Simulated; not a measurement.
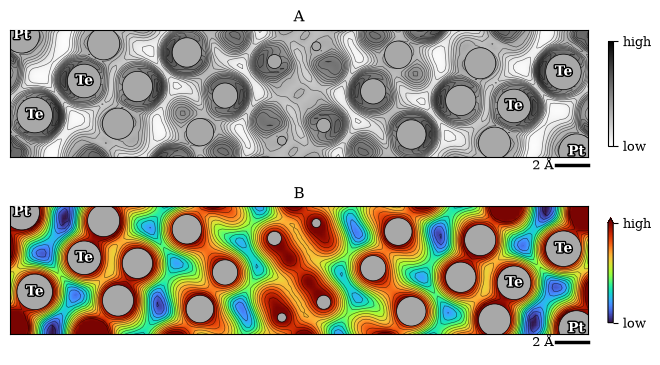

Te4Pt3: 2 fields on the (111) plane of the conventional cell, with unlabelled colour scales. Grey discs cover the atomic cores.

Space group R-3m; a point of a scan over the structure, not its minimum; changed on purpose from its base cell (shift of Te1 along [0 0 1], its symmetry partners moved alike: +0.211 A in the relaxed cell; c/a of the conventional cell at fixed volume 8.3336); not relaxed (largest force 1.9 eV/Å); computed pressure about 2 GPa in this cell; PAW files of the earlier set (soft_1).

Method: DFT PBE, scalar-relativistic, plane waves, PAW.

```cif
data_structure
_symmetry_space_group_name_H-M 'P 1'
_symmetry_Int_Tables_number 1
_cell_length_a 4.1573
_cell_length_b 4.1573
_cell_length_c 34.6454
_cell_angle_alpha 90.000
_cell_angle_beta 90.000
_cell_angle_gamma 120.000
_cell_volume 518.56
loop_
_atom_site_label
_atom_site_type_symbol
_atom_site_fract_x
_atom_site_fract_y
_atom_site_fract_z
_atom_site_occupancy
Te1 Te 0.33333 0.66667 0.11900 1
Te2 Te 0.00000 0.00000 0.45234 1
Te3 Te 0.66667 0.33333 0.78567 1
Te4 Te 0.33333 0.66667 0.21433 1
Te5 Te 0.00000 0.00000 0.54766 1
Te6 Te 0.66667 0.33333 0.88100 1
Te7 Te 0.00000 0.00000 0.29561 1
Te8 Te 0.66667 0.33333 0.62894 1
Te9 Te 0.33333 0.66667 0.96228 1
Te10 Te 0.66667 0.33333 0.03772 1
Te11 Te 0.33333 0.66667 0.37106 1
Te12 Te 0.00000 0.00000 0.70439 1
Pt1 Pt 0.00000 0.00000 0.00000 1
Pt2 Pt 0.66667 0.33333 0.33333 1
Pt3 Pt 0.33333 0.66667 0.66667 1
Pt4 Pt 0.00000 0.00000 0.14659 1
Pt5 Pt 0.66667 0.33333 0.47993 1
Pt6 Pt 0.33333 0.66667 0.81326 1
Pt7 Pt 0.66667 0.33333 0.18674 1
Pt8 Pt 0.33333 0.66667 0.52007 1
Pt9 Pt 0.00000 0.00000 0.85341 1
```

Q: The panels show electron localisation function and valence pseudo-density in some order. Assign them.

A: Panel A: electron localisation function. Panel B: valence pseudo-density.

Cost: the PBE single point behind this (7 atoms in its input) took 53 s (wall time) on 4 threads of Arm Neoverse V1, with a peak memory of 1.6 GiB. Command: `dft run input.yaml --threads 4 --pin off --max-ram 8192MiB --backend cpu --events-out ev --progress --plain --runs-dir out`. The host was shared, so the time is rough. The program was a development build.
